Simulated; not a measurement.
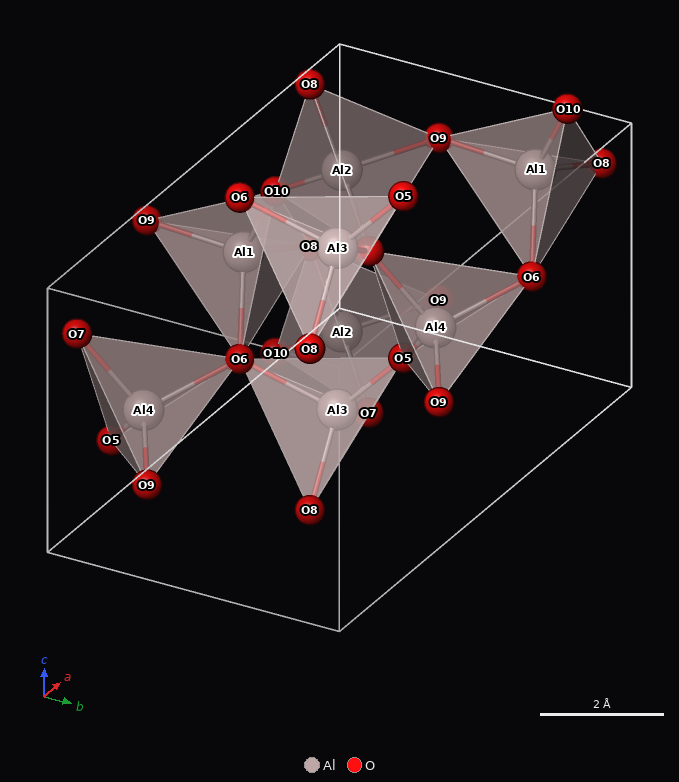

The structure (polyhedral view of the cell 2 times as large as that of the calculation, set on its symmetry axes, seen at an oblique angle; polyhedra are completed across the faces of the cell; atoms are numbered from 1 in the order of the input).

**What a change does: single-point calculation on Al2O3**

System: Al2O3 (Cmc2₁, 10 atoms in the cell).
Method of the first run: DFT PBE, scalar-relativistic, plane waves, norm-conserving potentials, no spin polarisation.

The structure derives from a Materials Project entry. Text and figures count atoms from 1; the logs count them from 0 in places.

**Input file, the first run**
```yaml
crystal:
  lattice:
    - [4.83555843, -2.75216853, 0.0]
    - [4.83555843, 2.75216853, 0.0]
    - [0.0, 0.0, 4.92453293]
  atoms:
    - { symbol: Al, position: [0.99232898, 0.67136322, 0.93177223] }
    - { symbol: Al, position: [0.32863678, 0.00767102, 0.93177223] }
    - { symbol: Al, position: [0.67136322, 0.99232898, 0.43177223] }
    - { symbol: Al, position: [0.00767102, 0.32863678, 0.43177223] }
    - { symbol: O, position: [0.78089821, 0.21910179, 0.4891512] }
    - { symbol: O, position: [0.89893713, 0.65883601, 0.58752217] }
    - { symbol: O, position: [0.34116399, 0.10106287, 0.58752217] }
    - { symbol: O, position: [0.65883601, 0.89893713, 0.08752217] }
    - { symbol: O, position: [0.10106287, 0.34116399, 0.08752217] }
    - { symbol: O, position: [0.21910179, 0.78089821, 0.9891512] }
basis: {}
kpoints:
  mp_grid: { grid: [6, 6, 6] }
hamiltonian:
  xc: pbe
  pseudopotentials: { kind: nc }
scf:
  occupations: { method: gaussian, width: 0.02 }
output:
  forces: true
  stress: true
  eigenvalues: true
```

Launched with:
```bash
dft run input.yaml --threads 2 --pin off --max-ram 5120MiB --backend cpu --events-out ev --progress --plain --runs-dir out
```

Hardware: 2 threads of Intel Xeon @ 2.70GHz, 189 GiB of memory available, shared host.

**Output, shortened to warnings, some set-up lines, iterations and results (the first run)**
```
Basis set: ecut = 1240 eV, 12997 PW (Γ), exchange–correlation on 128×128×120 points (8 copies of the dense FFT grid, shifted against one another)
Symmetry: 4 space group operations
k-points: 52 of 216 (time reversal used)
Initial density: superposition of atomic densities (chi_scale 0.1, normalization cell, long waves kept (reshape's long-wave potential 0.01 eV rms))
[...]
SCF iter   1: F=—  HF=-3475.246554 eV  |F-HF|=—  |Δ(HF+E_count)|=         —  Δρ=1.31e-1  dr2=2.21e1  ethr=3.10e-3  ⟨swp⟩=6.6  Hψ=8952  notcnv=0  defer=15
SCF iter   2: F=—  HF=-3469.112467 eV  |F-HF|=—  |Δ(HF+E_count)|=    6.13e0  Δρ=4.82e-2  dr2=1.25e0  ethr=3.10e-3  ⟨swp⟩=4.2  Hψ=5485  notcnv=0  defer=144
SCF iter   3: F=—  HF=-3469.024631 eV  |F-HF|=—  |Δ(HF+E_count)|=   8.78e-2  Δρ=2.20e-2  dr2=4.16e-1  ethr=2.60e-3  ⟨swp⟩=2.0  Hψ=2379  notcnv=0  defer=106
SCF iter   4: F=—  HF=-3469.066450 eV  |F-HF|=—  |Δ(HF+E_count)|=   4.18e-2  Δρ=7.72e-3  dr2=5.81e-2  ethr=8.66e-4  ⟨swp⟩=2.7  Hψ=2718  notcnv=0  defer=56
SCF iter   5: F=—  HF=-3469.057849 eV  |F-HF|=—  |Δ(HF+E_count)|=   8.60e-3  Δρ=1.99e-3  dr2=2.76e-3  ethr=1.21e-4  ⟨swp⟩=2.6  Hψ=3483  notcnv=0  defer=84
SCF iter   6: F=—  HF=-3469.061951 eV  |F-HF|=—  |Δ(HF+E_count)|=   4.10e-3  Δρ=8.48e-4  dr2=4.85e-4  ethr=5.74e-6  ⟨swp⟩=2.3  Hψ=3010  notcnv=0  defer=32
SCF iter   7: F=—  HF=-3469.061932 eV  |F-HF|=—  |Δ(HF+E_count)|=   1.93e-5  Δρ=1.68e-4  dr2=2.84e-5  ethr=1.01e-6  ⟨swp⟩=2.6  Hψ=2929  notcnv=0  defer=32
SCF iter   8: F=—  HF=-3469.062045 eV  |F-HF|=—  |Δ(HF+E_count)|=   1.13e-4  Δρ=2.26e-5  dr2=6.82e-7  ethr=5.91e-8  ⟨swp⟩=2.0  Hψ=2689  notcnv=0  defer=32
SCF iter   9: F=-3469.062046 eV  HF=-3469.062046 eV  |F-HF|=4.08e-8  |Δ(HF+E_count)|=   1.08e-6  Δρ=5.96e-6  dr2=3.99e-8  ethr=2.08e-10  ⟨swp⟩=10.0  Hψ=8734  notcnv=0
SCF 1 converged in 9 iterations: F = -3469.062046 eV  dr2 = 3.99e-8
SCF converged after 9 iterations
Free energy (F): -3469.062046 eV
Harris-Foulkes:  -3469.062046 eV  (|F-HF|=4.08e-8)
Internal energy: -3469.062046 eV  (E = F + TS)
E sigma→0 (E₀):  -3469.062046 eV
Fermi energy:    4.874130 eV
--- Per-component energies (eV) ---
  E_band       = -176.958853
  E_kinetic    = 2045.411008
  E_local      = -3069.146223  (includes V_loc(G=0)·N_el)
  E_nonlocal   = -452.580734
  E_hartree    = 1109.563943
  E_xc         = -1319.000062
  E_vxc        = -919.766179  (∫ρ·V_xc dr)
  E_ewald      = -1783.309977
  E_smearing   = -0.000000  (= −TS)
  E_closure    = 0.000000  (closes the sum)
  Σ components = -3469.062046   (vs F -3469.062046, Δ=0.00e0)
--- Forces (eV/Å), atoms counted from 1 ---
  atom   1  Al     0.05672112    -0.02077111    -0.02697909
  atom   2  Al    -0.05672112    -0.02077111    -0.02697909
  atom   3  Al     0.05672112     0.02077111    -0.02697909
  atom   4  Al    -0.05672112     0.02077111    -0.02697909
  atom   5  O      0.00000000     0.13984401     0.09863423
  atom   6  O     -0.00318619    -0.01289497    -0.02233357
  atom   7  O      0.00318619    -0.01289497    -0.02233357
  atom   8  O     -0.00318619     0.01289497    -0.02233357
  atom   9  O      0.00318619     0.01289497    -0.02233357
  atom  10  O      0.00000000    -0.13984401     0.09863423
  max |Σ_I F_I| component: 1.78e-5 eV/Å
--- Stress (GPa, compression-positive) ---
        4.612212       0.000000       0.000000
        0.000000       4.315983       0.000000
        0.000000       0.000000       4.424359
  P = ⅓ Tr σ = 4.4509 GPa (44.509 kbar)
```

The second run used a changed input.

**The two runs side by side**

| quantity | the first run | the second run |
| --- | --- | --- |
| outcome | converged | converged |
| free energy per atom (eV) | −346.9062 | −1314.3437 |
| gap on the mesh (eV) | 4.35 | 4.37 |
| pressure (GPa) | 4.45 | 4.63 |
| largest force (eV/Å) | 0.171 | 0.175 |
| SCF iterations | 9 | 9 |
| irreducible k-points | 52 | 52 |
| plane waves at Γ | 12997 | 8429 |
| wall time (shared host) | 60 s | 55 s |

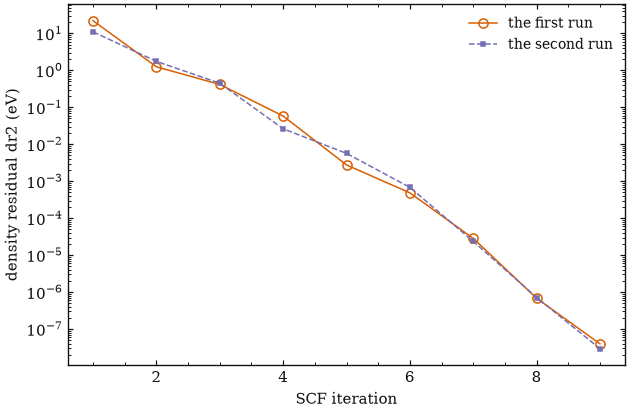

Convergence of the two runs: density residual dr2 against the SCF iteration. The first run takes 9 iterations in all, and the second run takes 9.

Which change of the input explains these differences?

The change (lines with − go, lines with + come):
```diff
-  pseudopotentials: { kind: nc }
+  pseudopotentials: { kind: paw, source: dft }
```

The total energies belong to different models, so their difference says nothing on which is more stable or more accurate. The pressure goes from 4.45 to 4.63 GPa. The number of SCF iterations is the same. The default cutoff goes from 1240 to 930 eV with the change. The plane waves at Γ go from 12997 to 8429.

**Output, shortened to warnings, some set-up lines, iterations and results (the second run)**
```
Basis set: ecut = 930 eV, 8429 PW (Γ), exchange–correlation on 128×128×120 points (8 copies of the dense FFT grid, shifted against one another)
Symmetry: 4 space group operations
k-points: 52 of 216 (time reversal used)
Initial density: superposition of atomic densities (chi_scale 0.1, normalization cell, long waves kept (reshape's long-wave potential 0.06 eV rms))
[...]
SCF iter   1: F=—  HF=-13146.804710 eV  |F-HF|=—  |Δ(HF+E_count)|=         —  Δρ=9.65e-2  dr2=1.10e1  ethr=3.10e-3  ⟨swp⟩=7.4  Hψ=11954  notcnv=0  defer=1
SCF iter   2: F=—  HF=-13143.823073 eV  |F-HF|=—  |Δ(HF+E_count)|=    2.98e0  Δρ=4.42e-2  dr2=1.75e0  ethr=3.10e-3  ⟨swp⟩=3.3  Hψ=5924  notcnv=0  defer=144
SCF iter   3: F=—  HF=-13143.479075 eV  |F-HF|=—  |Δ(HF+E_count)|=   3.44e-1  Δρ=1.67e-2  dr2=4.49e-1  ethr=2.19e-3  ⟨swp⟩=3.9  Hψ=4877  notcnv=0  defer=92
SCF iter   4: F=—  HF=-13143.425442 eV  |F-HF|=—  |Δ(HF+E_count)|=   5.36e-2  Δρ=4.70e-3  dr2=2.63e-2  ethr=5.61e-4  ⟨swp⟩=3.1  Hψ=4748  notcnv=0  defer=94
SCF iter   5: F=—  HF=-13143.433291 eV  |F-HF|=—  |Δ(HF+E_count)|=   7.85e-3  Δρ=2.41e-3  dr2=5.67e-3  ethr=3.29e-5  ⟨swp⟩=3.0  Hψ=4859  notcnv=0  defer=42
SCF iter   6: F=—  HF=-13143.435802 eV  |F-HF|=—  |Δ(HF+E_count)|=   2.51e-3  Δρ=7.10e-4  dr2=6.84e-4  ethr=7.08e-6  ⟨swp⟩=2.0  Hψ=3868  notcnv=0  defer=42
SCF iter   7: F=—  HF=-13143.437175 eV  |F-HF|=—  |Δ(HF+E_count)|=   1.37e-3  Δρ=1.17e-4  dr2=2.36e-5  ethr=8.55e-7  ⟨swp⟩=2.0  Hψ=3977  notcnv=0  defer=42
SCF iter   8: F=—  HF=-13143.436966 eV  |F-HF|=—  |Δ(HF+E_count)|=   2.09e-4  Δρ=2.05e-5  dr2=7.15e-7  ethr=2.95e-8  ⟨swp⟩=2.0  Hψ=4025  notcnv=0  defer=42
SCF iter   9: F=-13143.436968 eV  HF=-13143.436968 eV  |F-HF|=7.90e-8  |Δ(HF+E_count)|=   1.71e-6  Δρ=5.41e-6  dr2=2.96e-8  ethr=1.25e-10  ⟨swp⟩=12.7  Hψ=13915  notcnv=0
SCF 1 converged in 9 iterations: F = -13143.436968 eV  dr2 = 2.96e-8
SCF converged after 9 iterations
Free energy (F): -13143.436968 eV
Harris-Foulkes:  -13143.436968 eV  (|F-HF|=7.90e-8)
Internal energy: -13143.436968 eV  (E = F + TS)
E sigma→0 (E₀):  -13143.436968 eV
Fermi energy:    5.923125 eV
--- Per-component energies (eV) ---
  E_band       = -2291.917388
  E_kinetic    = 2475.699976
  E_local      = -14606.957038  (includes V_loc(G=0)·N_el)
  E_nonlocal   = 1867.864196
  E_hartree    = 4670.725755
  E_xc         = -820.734657
  E_vxc        = -1059.236038  (∫ρ·V_xc dr)
  E_paw        = -2154.745701  (= ΣΔE_a)
  E_vpaw       = -310.740213  (= ΣTr[D̂ρ^β])
  E_aug_tail   = -0.000137  (compensation charges beyond the density's cutoff)
  E_ewald      = -4575.289362
  E_smearing   = -0.000000  (= −TS)
  E_closure    = -0.000000  (closes the sum)
  Σ components = -13143.436968   (vs F -13143.436968, Δ=0.00e0)
--- Forces (eV/Å), atoms counted from 1 ---
  atom   1  Al     0.06554893    -0.02379274    -0.02548612
  atom   2  Al    -0.06554893    -0.02379274    -0.02548612
  atom   3  Al     0.06554893     0.02379274    -0.02548612
  atom   4  Al    -0.06554893     0.02379274    -0.02548612
  atom   5  O      0.00000000     0.14245793     0.10132889
  atom   6  O      0.00444064    -0.00907634    -0.02518404
  atom   7  O     -0.00444064    -0.00907634    -0.02518404
  atom   8  O      0.00444064     0.00907634    -0.02518404
  atom   9  O     -0.00444064     0.00907634    -0.02518404
  atom  10  O      0.00000000    -0.14245793     0.10132889
  max |Σ_I F_I| component: 2.29e-5 eV/Å
--- Stress (GPa, compression-positive) ---
        4.635741       0.000000       0.000000
        0.000000       4.541987       0.000000
        0.000000       0.000000       4.714580
  P = ⅓ Tr σ = 4.6308 GPa (46.308 kbar)
```
